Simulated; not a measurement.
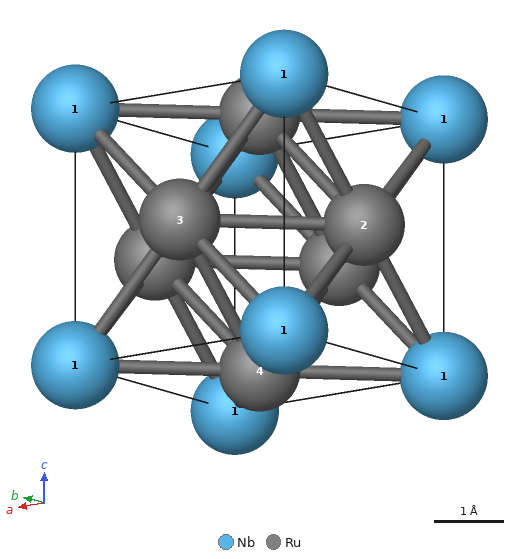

This is crystalline NbRu3 (set up in Pm-3m). A ball-and-stick model of the cell of the calculation, seen from a free direction.

These are results of DFT PBEsol, scalar-relativistic, plane waves, PAW, not measurements. Settings: plane-wave cutoff 420 eV; k-point mesh 12 × 12 × 12; occupations gaussian; smearing width 0.1 eV; no spin polarisation.

The variant: The crystal is put under a hydrostatic pressure of 60 GPa. Cell and atoms are relaxed at that pressure.

Q: What is the effect?

A: Cell: a = b = c 3.851 → 3.667 Å (−4.8 %). Volume −13.6 %. No atom moves by more than 0.005 Å relative to the cell. Among the bonded contacts that change: Nb–Ru 2.723 → 2.593 Å, Ru–Ru 2.723 → 2.593 Å. The space group stays Pm-3m (No. 221). It costs 318 meV per atom. Pressure: 0.0 GPa before, 60.0 GPa after. Both are metals.

Drawn alike, the variant:

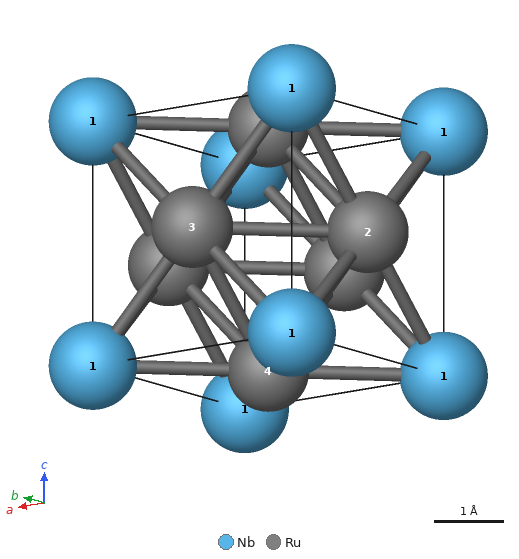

Run times: of two of the runs behind this (inputs of 4 atoms), the shorter needed 35 s of wall time and the longer 43 s, on one thread of Arm Neoverse V1 or Arm Neoverse V2. Among them: PBEsol cell relaxation, 43 s. The hosts were shared, and the program was a development build.
